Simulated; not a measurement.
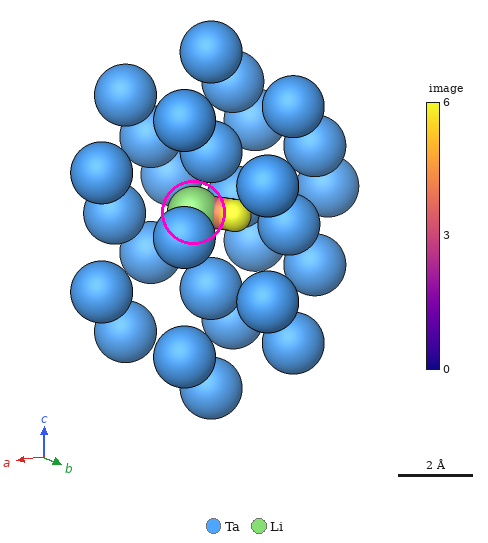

A search for the minimum-energy path of a defect cell of composition LiTa16 (17 atoms in the cell) by the nudged elastic band. Images are numbered from 0 (start) to 6 (end). The start is drawn whole; smaller spheres mark the moving atoms (Li) in the later images, joined by lines and coloured by the number of the image. Style: spheres-only. Shown: the atoms within 4.8 Å of the middle of the path, from a free direction. The moving atom is ringed, with any periodic copies.

Computed with DFT PBE, scalar-relativistic, plane waves, PAW. Run with plane-wave cutoff 420 eV; k-point mesh 4 × 4 × 4; Gaussian smearing 0.1 eV; 5 movable images; climbing image.

Q: Describe the path and its energy.

A: The Li atom travels furthest, 1.17 Å from end to end, along [−1 1 0], on a path that bends up to 0.15 Å away from the straight line. At the highest image its nearest neighbour (Ta) is 2.07 Å away, against 2.16 Å at the start, and the surrounding atoms stand up to 0.16 Å off the mean of their end positions. The barrier is about 0.089 eV in both directions, with image 3 at the top; the ends have the same energy. The band converged in 5 iterations. The largest component of the band force went from 0.98 to 0.037 eV/Å. The climbing image converged on the top of the path. Its curvatures weren't checked.

Limits of the set-up: the periodic images lie only 6.6 Å apart, so the values are limited by the cell's size.

Cost: 9.1 min on 4 threads of Intel(R) Xeon(R) 6975P-C (Granite Rapids), with other jobs on the host, peak memory 4.6 GiB.
